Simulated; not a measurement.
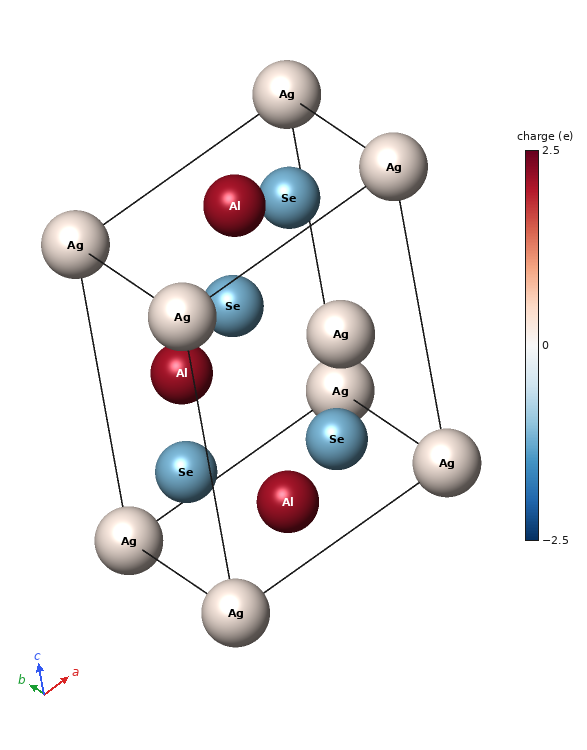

The structure above is drawn in spheres-only style and viewed slightly off an axis. The box is the simulation cell; atoms on or close to its faces, edges and corners are drawn wherever they repeat. The atoms of this AlAgSe₂ cell are coloured by their Bader charge.

Run with DFT, PAW plane waves, PBEsol and these settings: E_cut = 420 eV, a 5×5×5 mesh of k-points, Fermi-Dirac smearing of 0.09 eV, no spin polarisation.

Question: Which atoms are positive and which negative?

Answer: Most positive: Al; most negative: Se. Charges: about Al +2.1 e; Ag +0.2 e; Se -1.1 e.

Shown is a structure as deposited in the Crystallography Open Database, scaled to 103.8 % of the listed volume, as it stood before any relaxation. A calculation with the program used it as input.

Time and hardware: the run behind this (8 atoms in its input) took 2.3 min of wall time on one thread (processor not recorded). The program was a development build.
